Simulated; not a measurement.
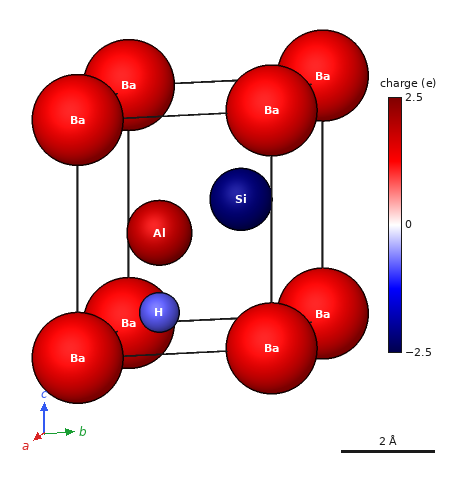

Figure: spheres-only view slightly off an axis. The frame is the simulation cell; atoms at its boundary are shown with their periodic copies. The atoms of this BaAlSiH cell are coloured by their Bader charge.

The numbers come from DFT PBE, scalar-relativistic, plane waves, PAW, using plane waves to 420 eV, k-points on a 6×6×6 grid, Gaussian smearing of 0.02 eV, no spin polarisation.

Q: Who donates electrons here and who accepts them?

A: Most positive: Al; most negative: Si. Charges: about Ba +1.2 e; Al +1.7 e; Si -2.1 e; H -0.8 e.

Starting structure: a structure listed in the Materials Project. Earlier steps of the study may have refined or changed the cell and positions. A calculation with the program used it as input.

Timing: a run of the PBE single point behind this (4 atoms in its input) took 71 s of wall time on one thread of Arm Neoverse V1, with a peak memory of 0.39 GiB. The host was shared, and the program was a development build.
